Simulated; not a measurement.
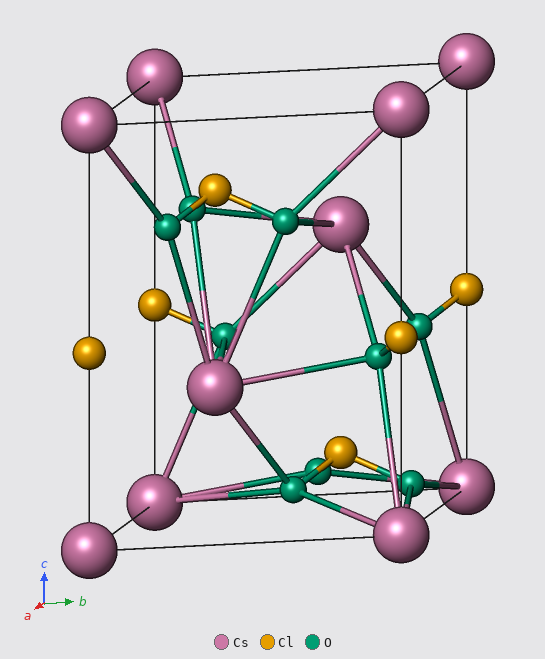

Structure drawing (ball-and-stick), viewed slightly off an axis. The wireframe shows the conventional unit cell. Cell: a = 6.37 Å, b = 6.37 Å, c = 8.33 Å, α = 90.00°, β = 90.00°, γ = 120.00°.

It goes back to a measured structure from the Crystallography Open Database. Earlier steps of the study, as a rule a relaxation of our own, may have changed the cell and positions, so they can lie some per cent off the listed ones. It was run through an electronic-structure code as a DFT input.

**Describe the arrangement of the atoms.**

Formula: CsClO3. It is rhombohedral (trigonal R), space group R3m (No. 160). In the cell are 3 Cs, 3 Cl, 9 O, which makes 3 formula units. The numbers of neighbours within bonding distance are Cs 12, Cl 3 and O 5.

Setup: unnamed code, DFT PBEsol, scalar-relativistic, plane waves, PAW; plane waves to 420 eV, k-points about 0.23 Å⁻¹ apart, Gaussian smearing of 0.02 eV, no spin polarisation.

**Does it come out as a metal, or with a gap?**

An insulator at this level, with a gap of 5.20 eV, direct.

**State the Bader charges by element.**

Cs +0.89 e; Cl +1.92 e; O -0.94 e.

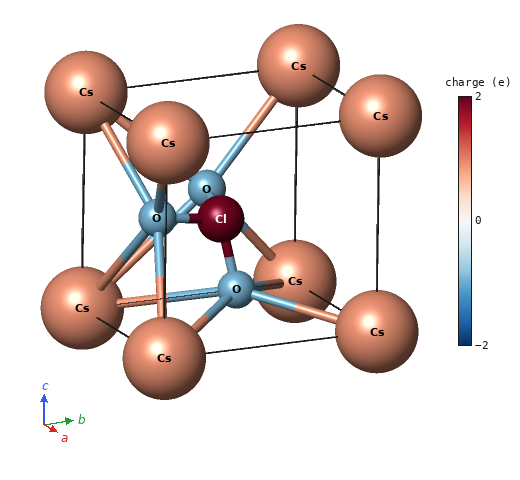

The atoms coloured by those charges. The run's cell of 5 atoms is drawn, so axes and origin can differ from the first picture.

**Does this geometry sit at a stationary point of the energy?**

Yes. All forces vanish to within 0.01 eV/Å. The pressure is 0.0 GPa, close to zero.

Timing: the PBEsol single point behind this (5 atoms in its input) took 74 s (wall time) on one thread of Arm Neoverse V2, with a peak memory of 0.42 GiB. The command was `dft run input.yaml --threads 1 --pin off --max-ram 2560MiB --backend cpu --events-out ev --progress --plain --runs-dir out`. The host was shared, so the time is rough. The program was a development build.
